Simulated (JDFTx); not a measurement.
# Run report: Se, geometry relaxation (part 4 of 4)

Continued. System: Se (P3₁21, 3 atoms in the cell). Method: Kohn-Sham DFT of a periodic cell, LDA, PseudoDojo-SR-LDA-0.4.1-standard, no spin polarisation (JDFTx 1.7.0 (patched build)); cutoff 1170.09 eV, 4×4×3 k-mesh, fermi-dirac of 0.05 eV. The structure derives from an entry of the Crystallography Open Database.

Geometry of the input (Å; fractional positions):
```
4.3662  0.0000  0.0000
-2.1831  3.7812  0.0000
0.0000  0.0000  4.9536
Se 0.7746  0.7746  0.0000
Se -0.0000  0.2254  0.6667
Se 0.2254  0.0000  0.3333
```

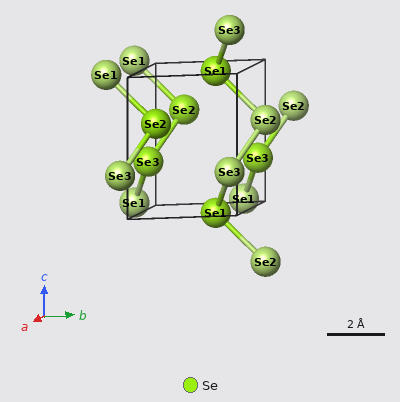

**Figure 1.** The geometry at step 8 of the log (ball-and-stick view of the cell of the calculation, seen slightly off an axis; neighbours outside the cell are drawn fainter; atoms are numbered from 1 in the order of the input).

Output, continued:
```
-------------------------------------
     Etot =     -334.9281436267469871
       TS =        0.0000002933425669
-------------------------------------
        F =     -334.9281439200895534

LatticeMinimize: Iter:  13  F: -334.928143920089553  |grad|_K:  5.395e-04  alpha:  1.000e+00  linmin:  1.107e-01

#--- Lowdin population analysis ---
# oxidation-state Se +0.048 +0.048 +0.048

-------- Electronic minimization -----------
Will mix electronic density at each iteration.
	FillingsUpdate:  mu: +0.360323139  nElectrons: 48.000000
	FillingsUpdate:  mu: +0.360603379  nElectrons: 48.000000
SCF: Cycle:  0   F: -334.928143662566697   dF: -4.275e-06   |Residual|: 3.172e-04   |deigs|: 3.188e-06
	FillingsUpdate:  mu: +0.360594955  nElectrons: 48.000000
SCF: Cycle:  1   F: -334.928144004646640   dF: -3.421e-07   |Residual|: 1.171e-04   |deigs|: 1.556e-05
	FillingsUpdate:  mu: +0.360591957  nElectrons: 48.000000
[... 3 further cycles ...]
SCF: Cycle:  5   F: -334.928144054230415   dF: -7.618e-10   |Residual|: 1.183e-06   |deigs|: 4.453e-07
	FillingsUpdate:  mu: +0.360589764  nElectrons: 48.000000
SCF: Cycle:  6   F: -334.928144054534641   dF: -3.042e-10   |Residual|: 4.955e-07   |deigs|: 3.101e-07
SCF: Converged (|Delta E|<1.000000e-09 for 2 iters).

Setting wave functions to eigenvectors of Hamiltonian
# Lattice vectors:
R =
[      7.53824     -3.76912            0  ]
[  4.54744e-12      6.52831            0  ]
[            0            0      9.57052  ]
unit cell volume = 470.984

# Strain tensor in Cartesian coordinates:
[    -0.086376  5.51354e-13            0  ]
[  5.51143e-13    -0.086376            0  ]
[            0            0    0.0223884  ]

# Stress tensor in Cartesian coordinates [Eh/a0^3]:
[ -8.78282e-08            0            0  ]
[            0 -8.78282e-08            0  ]
[            0            0 -5.28613e-06  ]

# Ionic positions in lattice coordinates:
ion Se   0.745967821834260   0.745967821834605   0.000000000000000 1
ion Se  -0.000000000000123   0.254032178165174   0.666666666666667 1
ion Se   0.254032178165863   0.000000000000221   0.333333333333333 1

# Forces in Cartesian coordinates:
force Se  -0.000077093055857  -0.000133529089655   0.000000000000000 1
force Se  -0.000077093055857   0.000133529089655  -0.000000000000000 1
force Se   0.000154186111715   0.000000000000001   0.000000000000000 1

# Energy components:
   Eewald =     -198.4097774520822099
       EH =      103.2664737802549979
     Eloc =     -279.0471493625504991
      Enl =     -152.8601689615897499
      Exc =      -71.5332604676984118
 Exc_core =       28.6148998712735576
       KE =      235.0408388483759268
-------------------------------------
     Etot =     -334.9281437440163813
       TS =        0.0000003105182875
-------------------------------------
        F =     -334.9281440545346413

LatticeMinimize: Iter:  14  F: -334.928144054534641  |grad|_K:  4.043e-04  alpha:  1.000e+00  linmin:  2.981e-02

#--- Lowdin population analysis ---
# oxidation-state Se +0.048 +0.048 +0.048

-------- Electronic minimization -----------
Will mix electronic density at each iteration.
	FillingsUpdate:  mu: +0.360589764  nElectrons: 48.000000
	FillingsUpdate:  mu: +0.360506559  nElectrons: 48.000000
SCF: Cycle:  0   F: -334.928144425588073   dF: -5.152e-06   |Residual|: 3.742e-04   |deigs|: 3.624e-06
	FillingsUpdate:  mu: +0.360499291  nElectrons: 48.000000
SCF: Cycle:  1   F: -334.928144861909118   dF: -4.363e-07   |Residual|: 1.495e-04   |deigs|: 1.203e-05
	FillingsUpdate:  mu: +0.360497078  nElectrons: 48.000000
[... 3 further cycles ...]
SCF: Cycle:  5   F: -334.928144923185869   dF: -8.322e-10   |Residual|: 1.412e-06   |deigs|: 4.976e-07
	FillingsUpdate:  mu: +0.360494968  nElectrons: 48.000000
SCF: Cycle:  6   F: -334.928144923533580   dF: -3.477e-10   |Residual|: 5.695e-07   |deigs|: 2.129e-07
SCF: Converged (|Delta E|<1.000000e-09 for 2 iters).

Setting wave functions to eigenvectors of Hamiltonian
# Lattice vectors:
R =
[      7.53747     -3.76874            0  ]
[  4.55141e-12      6.52764            0  ]
[            0            0      9.57299  ]
unit cell volume = 471.01

# Strain tensor in Cartesian coordinates:
[   -0.0864688  5.51915e-13            0  ]
[  5.51625e-13   -0.0864688            0  ]
[            0            0    0.0226515  ]

# Stress tensor in Cartesian coordinates [Eh/a0^3]:
[  1.66905e-06            0            0  ]
[            0  1.66905e-06            0  ]
[            0            0 -2.65336e-06  ]

# Ionic positions in lattice coordinates:
ion Se   0.745705032786068   0.745705032786416   0.000000000000000 1
ion Se  -0.000000000000124   0.254294967213362   0.666666666666667 1
ion Se   0.254294967214056   0.000000000000223   0.333333333333333 1

# Forces in Cartesian coordinates:
force Se   0.000024266443400   0.000042030712888   0.000000000000000 1
force Se   0.000024266443401  -0.000042030712887   0.000000000000000 1
force Se  -0.000048532886800  -0.000000000000001   0.000000000000000 1

# Energy components:
   Eewald =     -198.4353846365096956
       EH =      103.2404508446003319
     Eloc =     -278.9944854809228332
      Enl =     -152.8605361279533668
      Exc =      -71.5325914939368204
 Exc_core =       28.6148998809812554
       KE =      235.0395024143641933
-------------------------------------
     Etot =     -334.9281445993769921
       TS =        0.0000003241565860
-------------------------------------
        F =     -334.9281449235335799

LatticeMinimize: Iter:  15  F: -334.928144923533580  |grad|_K:  2.206e-04  alpha:  1.000e+00  linmin: -3.344e-02
LatticeMinimize: Converged (|Delta F|<1.000000e-06 for 2 iters).

#--- Lowdin population analysis ---
# oxidation-state Se +0.048 +0.048 +0.048

Dumping 'run.eigStats' ...
	eMin: -1.439321 at state 1 ( [ +0.000000 +0.000000 +0.333333 ] spin 0 )
	HOMO: +0.340153 at state 8 ( [ +0.250000 +0.250000 +0.333333 ] spin 0 )
	mu  : +0.360495
	LUMO: +0.377675 at state 1 ( [ +0.000000 +0.000000 +0.333333 ] spin 0 )
	eMax: +0.776016 at state 7 ( [ +0.250000 +0.250000 +0.000000 ] spin 0 )
	HOMO-LUMO gap: +0.037522
	Optical gap  : +0.052796 at state 8 ( [ +0.250000 +0.250000 +0.333333 ] spin 0 )
Done!
```

Trajectory as extended XYZ (Å, eV, eV/Å), 16 frames, from step=0 to step=15:
```
3
Lattice="4.3662 0.0000 0.0000 -2.1831 3.7812 0.0000 0.0000 0.0000 4.9536" Properties=species:S:1:pos:R:3:forces:R:3 step=0 energy=-9113.72587
Se    1.6910    2.9289    0.0000   -0.1079  -0.1870   0.0000
Se   -0.4921    0.8523    3.3024   -0.1079   0.1870   0.0000
Se    0.9841    0.0000    1.6512    0.2159   0.0000   0.0000
3
Lattice="4.3602 0.0000 0.0000 -2.1801 3.7760 0.0000 0.0000 0.0000 4.9518" Properties=species:S:1:pos:R:3:forces:R:3 step=1 energy=-9113.73205
Se    1.6854    2.9192    0.0000   -0.0730  -0.1264   0.0000
Se   -0.4947    0.8569    3.3012   -0.0730   0.1264   0.0000
Se    0.9894    0.0000    1.6506    0.1459   0.0000   0.0000
3
Lattice="4.3206 0.0000 0.0000 -2.1603 3.7417 0.0000 0.0000 0.0000 4.9341" Properties=species:S:1:pos:R:3:forces:R:3 step=2 energy=-9113.75768
Se    1.6599    2.8750    0.0000   -0.0305  -0.0529   0.0000
Se   -0.5004    0.8667    3.2894   -0.0305   0.0529   0.0000
Se    1.0008    0.0000    1.6447    0.0611   0.0000   0.0000
3
Lattice="4.2344 0.0000 0.0000 -2.1172 3.6671 0.0000 0.0000 0.0000 4.9057" Properties=species:S:1:pos:R:3:forces:R:3 step=3 energy=-9113.79513
Se    1.6169    2.8005    0.0000   -0.1050  -0.1818   0.0000
Se   -0.5003    0.8666    3.2705   -0.1050   0.1818   0.0000
Se    1.0007    0.0000    1.6352    0.2100   0.0000   0.0000
3
Lattice="4.0843 0.0000 0.0000 -2.0421 3.5371 0.0000 0.0000 0.0000 4.8664" Properties=species:S:1:pos:R:3:forces:R:3 step=4 energy=-9113.82557
Se    1.5340    2.6570    0.0000   -0.1153  -0.1997   0.0000
Se   -0.5081    0.8801    3.2443   -0.1153   0.1997   0.0000
Se    1.0162    0.0000    1.6221    0.2306   0.0000   0.0000
3
Lattice="3.9698 0.0000 0.0000 -1.9849 3.4379 0.0000 0.0000 0.0000 4.9122" Properties=species:S:1:pos:R:3:forces:R:3 step=5 energy=-9113.83019
Se    1.4653    2.5380    0.0000   -0.0015  -0.0025   0.0000
Se   -0.5196    0.8999    3.2748   -0.0015   0.0025   0.0000
Se    1.0392    0.0000    1.6374    0.0029   0.0000   0.0000
3
Lattice="4.0117 0.0000 0.0000 -2.0058 3.4742 0.0000 0.0000 0.0000 5.0465" Properties=species:S:1:pos:R:3:forces:R:3 step=6 energy=-9113.84214
Se    1.4809    2.5651    0.0000    0.1455   0.2520   0.0000
Se   -0.5249    0.9092    3.3644    0.1455  -0.2520   0.0000
Se    1.0498    0.0000    1.6822   -0.2910   0.0000   0.0000
3
Lattice="4.0117 0.0000 0.0000 -2.0058 3.4742 0.0000 0.0000 0.0000 5.0465" Properties=species:S:1:pos:R:3:forces:R:3 step=7 energy=-9113.84214
Se    1.4809    2.5651    0.0000    0.1455   0.2520   0.0000
Se   -0.5249    0.9092    3.3644    0.1455  -0.2520   0.0000
Se    1.0498    0.0000    1.6822   -0.2909   0.0000   0.0000
3
Lattice="4.0100 0.0000 0.0000 -2.0050 3.4728 0.0000 0.0000 0.0000 5.0448" Properties=species:S:1:pos:R:3:forces:R:3 step=8 energy=-9113.84543
Se    1.4818    2.5666    0.0000    0.1313   0.2274   0.0000
Se   -0.5232    0.9062    3.3632    0.1313  -0.2274   0.0000
Se    1.0464    0.0000    1.6816   -0.2626   0.0000   0.0000
3
Lattice="3.9994 0.0000 0.0000 -1.9997 3.4635 0.0000 0.0000 0.0000 5.0390" Properties=species:S:1:pos:R:3:forces:R:3 step=9 energy=-9113.85807
Se    1.4888    2.5787    0.0000    0.0218   0.0378   0.0000
Se   -0.5109    0.8848    3.3594    0.0218  -0.0378   0.0000
Se    1.0217    0.0000    1.6797   -0.0437   0.0000   0.0000
3
Lattice="3.9979 0.0000 0.0000 -1.9989 3.4623 0.0000 0.0000 0.0000 5.0438" Properties=species:S:1:pos:R:3:forces:R:3 step=10 energy=-9113.85854
Se    1.4901    2.5809    0.0000    0.0052   0.0090   0.0000
Se   -0.5089    0.8814    3.3625    0.0052  -0.0090   0.0000
Se    1.0177    0.0000    1.6813   -0.0104   0.0000   0.0000
3
Lattice="3.9971 0.0000 0.0000 -1.9985 3.4616 0.0000 0.0000 0.0000 5.0496" Properties=species:S:1:pos:R:3:forces:R:3 step=11 energy=-9113.85875
Se    1.4904    2.5814    0.0000    0.0028   0.0049   0.0000
Se   -0.5082    0.8802    3.3664    0.0028  -0.0049   0.0000
Se    1.0164    0.0000    1.6832   -0.0057   0.0000   0.0000
3
Lattice="3.9940 0.0000 0.0000 -1.9970 3.4589 0.0000 0.0000 0.0000 5.0637" Properties=species:S:1:pos:R:3:forces:R:3 step=12 energy=-9113.85901
Se    1.4896    2.5800    0.0000    0.0046   0.0080   0.0000
Se   -0.5074    0.8789    3.3758    0.0046  -0.0080   0.0000
Se    1.0149    0.0000    1.6879   -0.0092   0.0000   0.0000
3
Lattice="3.9892 0.0000 0.0000 -1.9946 3.4548 0.0000 0.0000 0.0000 5.0667" Properties=species:S:1:pos:R:3:forces:R:3 step=13 energy=-9113.85909
Se    1.4884    2.5780    0.0000   -0.0070  -0.0121   0.0000
Se   -0.5062    0.8768    3.3778   -0.0070   0.0121   0.0000
Se    1.0124    0.0000    1.6889    0.0140   0.0000   0.0000
3
Lattice="3.9891 0.0000 0.0000 -1.9945 3.4546 0.0000 0.0000 0.0000 5.0645" Properties=species:S:1:pos:R:3:forces:R:3 step=14 energy=-9113.85909
Se    1.4879    2.5770    0.0000   -0.0040  -0.0069   0.0000
Se   -0.5067    0.8776    3.3763   -0.0040   0.0069   0.0000
Se    1.0134    0.0000    1.6882    0.0079   0.0000   0.0000
3
Lattice="3.9887 0.0000 0.0000 -1.9943 3.4543 0.0000 0.0000 0.0000 5.0658" Properties=species:S:1:pos:R:3:forces:R:3 step=15 energy=-9113.85912
Se    1.4872    2.5759    0.0000    0.0012   0.0022   0.0000
Se   -0.5071    0.8784    3.3772    0.0012  -0.0022   0.0000
Se    1.0143    0.0000    1.6886   -0.0025   0.0000   0.0000
```

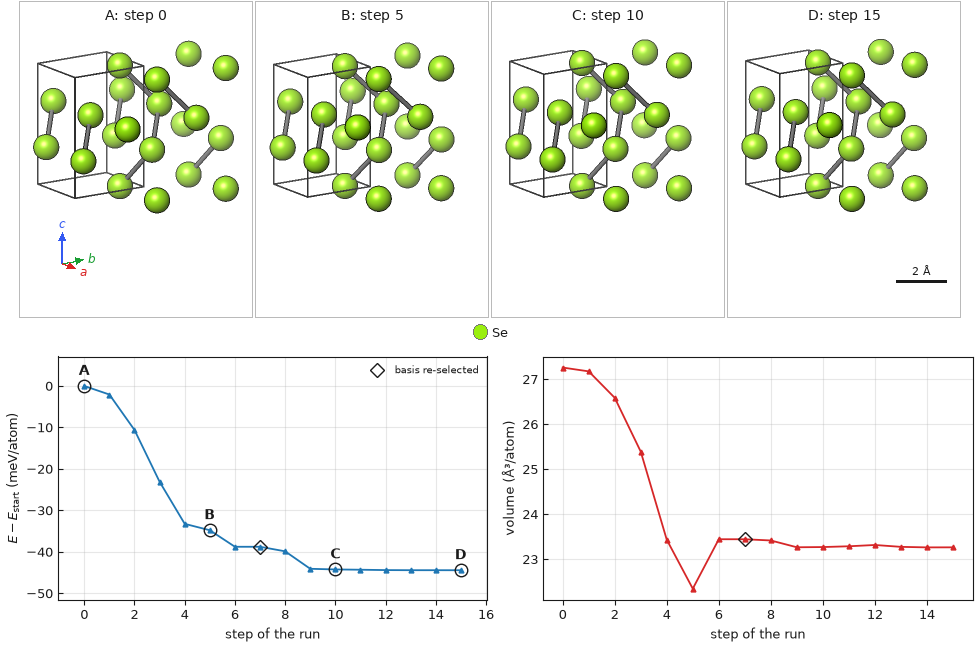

**Figure 2.** Frames of the relaxation (ball-and-stick view of the cell of the calculation, repeated 2 × 2 × 1, seen slightly off an axis) above the curves, on which the letters mark them (steps are counted from 0).

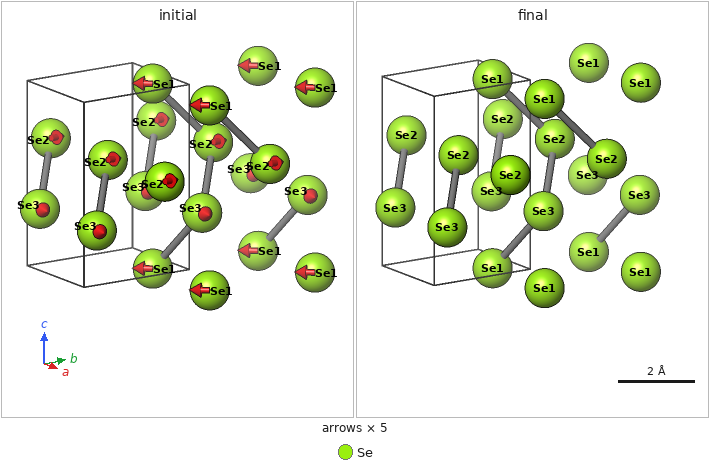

**Figure 3.** Before (left) and after (right) the relaxation, at one scale (ball-and-stick view of the cell of the calculation, repeated 2 × 2 × 1, seen slightly off an axis). The red arrows give the displacements (without the part carried along by the change of the cell), magnified 5 times. After 14 geometry steps the energy has fallen by 44.4 meV per atom. Largest force component: 0.22 eV/Å at the start, 0.0025 eV/Å at the end. The basis was re-selected once at an unchanged geometry, which shifts the energy a little without any move. The largest moves relative to the cell, 0.12 Å, are those of Se1, Se2 and Se3. The volume changes by −14.7 %, with a = b 4.366 → 3.989 Å (−8.6 %), c 4.954 → 5.066 Å (+2.3 %). Among the contacts that change: Se1–Se2 2.373 → 2.437 Å. The space group stays P3_121 (No. 152). (Atoms are counted from 1 in the order of the input.)

Key numbers:

```json
{"quantity": "outcome", "value": "converged"}
{"quantity": "space group (tolerance 0.01 Å)", "value": "P3₁21 (152)"}
{"quantity": "electrons treated", "value": "48"}
{"quantity": "free energy", "value": "−9113.8591 eV"}
{"quantity": "gap on the k-point mesh", "value": "1.02 eV"}
{"quantity": "pressure", "value": "−0.01 GPa"}
{"quantity": "final volume", "value": "69.80 Å³"}
{"quantity": "largest force (length of the vector) at the end", "value": "0.002 eV/Å"}
{"quantity": "final cell", "value": "a = 3.989 Å, b = 3.989 Å, c = 5.066 Å, α = 90.00°, β = 90.00°, γ = 120.00°"}
```

Remarks:

Points of doubt noted for this run: coarse mesh.

Hardware used: one thread of Arm Neoverse V2. The host was shared with other jobs.
